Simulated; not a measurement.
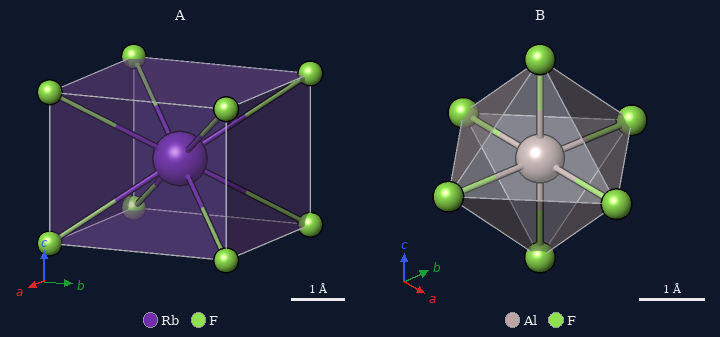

Coordination polyhedra in RbAlF₄ (P4/mmm). Shape measures S are computed against regular polyhedra or, for capped shapes, the nearer of the equal-edge and equal-bond forms. Source: the geometry relaxed at fixed volume with the program, DFT r2SCAN, scalar-relativistic, plane waves, PAW.

Which coordination does each panel show?

Answer. A. RbF8: a clearly distorted cube (coordination number 8, S = 1.13; next best hexagonal bipyramid, S = 9.4); mean bond 3.00 Å.
B. AlF6: an essentially ideal octahedron (coordination number 6, S = 0.04; next best trigonal prism, S = 16.8); mean bond 1.83 Å.

Timing: the r2SCAN fixed-volume relaxation behind this needed 96 s on one thread of Intel Xeon at 2.5 GHz (Skylake/Cascade Lake). Shared host; development build.
